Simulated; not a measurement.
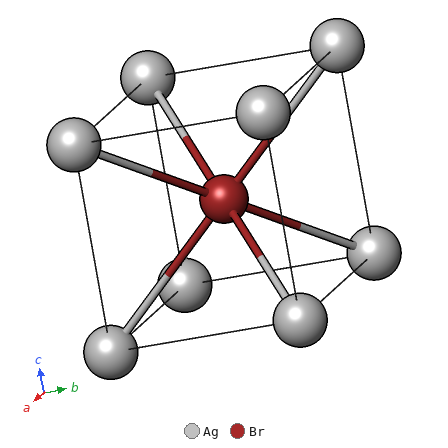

System: AgBr, space group Fm-3m (No. 225). The picture shows the cell.

The given structure:
```yaml
crystal:
  lattice:
    - [0.00000, 2.87015, 2.87015]
    - [2.87015, 0.00000, 2.87015]
    - [2.87015, 2.87015, 0.00000]
  atoms:
    - { symbol: Ag, position: [0.00000, 0.00000, 0.00000] }
    - { symbol: Br, position: [0.50000, 0.50000, 0.50000] }
```

Computed with an electronic-structure code: plane-wave DFT, collinear spins; elastic constants in Voigt order on the axes of the given cell. Level: PBE with D3(BJ)+ATM, collinear spin. The state reached is without moments.

| setting | value |
| --- | --- |
| k mesh | 7×7×7 |
| occupations | Gaussian |
| smearing width | 0.01 eV |
| potentials | built-in PAW |
| wave cutoff | 420 eV |
| density cutoff | 1680 eV |
| program settings | xc grid level 2, xc grid task forces |

Predict the Young's modulus as a surface whose radius and colour give its value in each direction.

Over all directions E runs from 18.6 to 49.3 GPa, a ratio of 2.6, a strong anisotropy. E is 49.3 GPa along x, y and z alike, and 18.6 GPa along the body diagonal x + y + z. The Hill averages are K = 46.9 GPa and G = 10.1 GPa; K/G = 4.64.

Stiffness matrix C (GPa), Voigt order:
|  | xx | yy | zz | yz | xz | xy |
| --- | --- | --- | --- | --- | --- | --- |
| xx | 71.7 | 34.5 | 34.5 | 0.0 | 0.0 | 0.0 |
| yy | 34.5 | 71.7 | 34.5 | 0.0 | 0.0 | 0.0 |
| zz | 34.5 | 34.5 | 71.7 | 0.0 | 0.0 | 0.0 |
| yz | 0.0 | 0.0 | 0.0 | 6.5 | 0.0 | 0.0 |
| xz | 0.0 | 0.0 | 0.0 | 0.0 | 6.5 | 0.0 |
| xy | 0.0 | 0.0 | 0.0 | 0.0 | 0.0 | 6.5 |

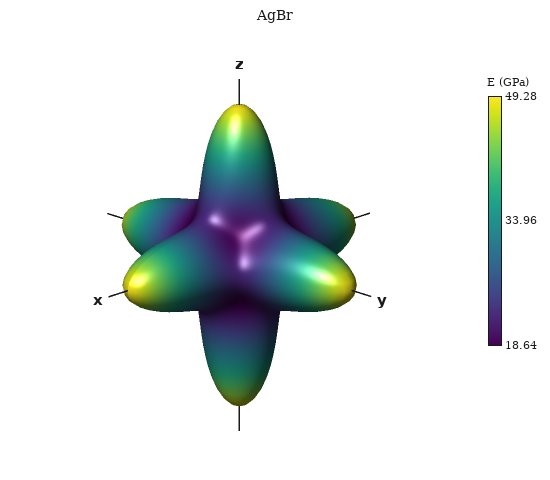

Time and hardware: the run behind this (2 atoms in its input) took 13 s (wall time) on one thread of Arm Neoverse V1, with a peak memory of 0.37 GiB. The command was `dft run input.yaml --threads 1 --pin off --max-ram 2560MiB --backend cpu --events-out ev --progress --plain --runs-dir out`. The host was shared, and the program was a development build.
